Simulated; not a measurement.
The calculation's input:

```
crystal:
  lattice:
    - [0.0, 3.07595195, 3.07595195]
    - [3.07595195, 0.0, 3.07595195]
    - [3.07595195, 3.07595195, 0.0]
  atoms:
    - { symbol: Hg, position: [0.0, 0.0, 0.0] }
    - { symbol: Se, position: [0.75, 0.75, 0.75] }
kpoints:
  mp_grid: { grid: [9, 9, 9] }
scf:
  occupations: { method: fermi_dirac, width: 0.02 }
hamiltonian:
  xc: pbesol
  pseudopotentials: { kind: paw }
output:
  forces: true
  stress: true
  eigenvalues: true
  efg: { contact_densities: true }
  write_density: true
  write_potential: true
  elf: true
  volumetric_format: npy
```

Run with:

```sh
dft run input.yaml --threads 1 --pin off --max-ram 3072MiB --backend cpu --events-out ev --progress --plain --runs-dir out
```

Below, planes, directions and counts refer to the conventional cell (a = 6.15 Å, b = 6.15 Å, c = 6.15 Å, α = 90.00°, β = 90.00°, γ = 90.00°).

Space group F-43m.

These are results of DFT, PBEsol, PAW with the program's default frozen-core files, scalar-relativistic, not measurements.

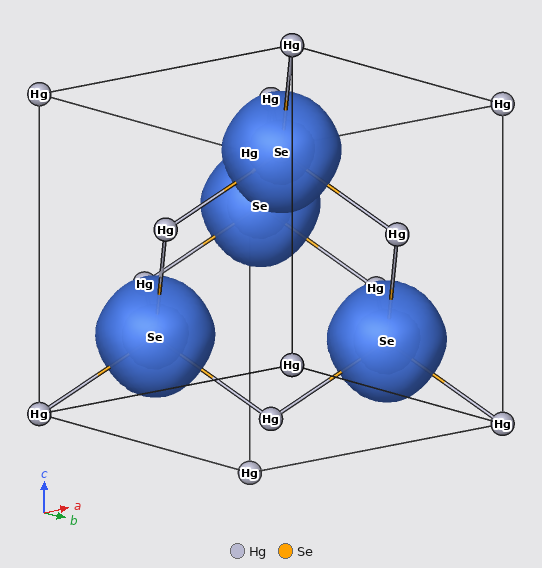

HgSe. Isosurface of the electron localisation function at 0.7 (blue), seen at an oblique angle. Only the valence region is drawn (cores and ρ < 0.01 e/Å³ removed). Sticks mark near contacts.

Core electrons are frozen (PAW), and the valence fields are smoothed inside the atomic spheres.

Describe the localisation domains.

Answer. At this value the surface marks out four regions wrapped around Se (the valence shell of each), counted in one cell of 8 atoms. Regions shared between cells count once. Along the contacts the grid gives the following. Hg–Se (2.66 Å): the ELF is about 0.35 at the midpoint and 0.20 at its lowest between the atoms.

The run behind this (2 atoms in its input) needed 3.7 s on one thread of Intel Xeon 6975P-C (Granite Rapids), with a peak memory of 0.46 GiB. The host was shared, and the program was a development build.
